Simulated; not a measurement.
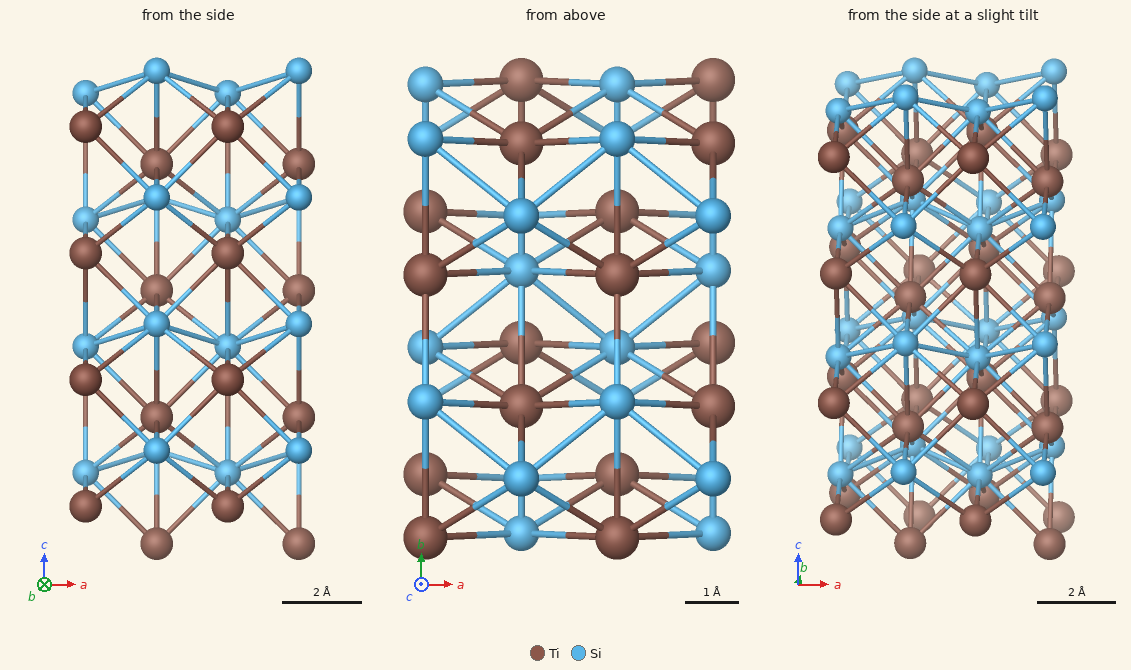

A ball-and-stick picture of a periodic slab, seen from the side, from above and from the side at a slight tilt. The surface normal points up in side views; the vacuum is left out. 2×2 cells are drawn in the plane, with atoms at the edges repeated.

The cell holds 8 Ti, 8 Si.

**With which atoms do the two faces end?**

The top face ends in Si, the bottom face in Ti. The faces differ, so the slab can carry a dipole.

**Estimate the thickness.**

About 12 Å from the lowest to the highest atom.

Provenance: a structure listed in the Materials Project. The crystal was then opened or pressed together across a cut. It was run through an electronic-structure code as a DFT input.

At this level of theory the run's own cell isn't at rest (forces up to 1.2 eV/Å), so its distances can differ from those at equilibrium, the more so the softer the solid.

Time and hardware: the PBEsol single point behind this (16 atoms in its input) needed 51 s of wall time on 2 threads of AMD EPYC 9R45 (Zen 5), with a peak memory of 1.6 GiB. The host was shared with other jobs. The program was a development build.
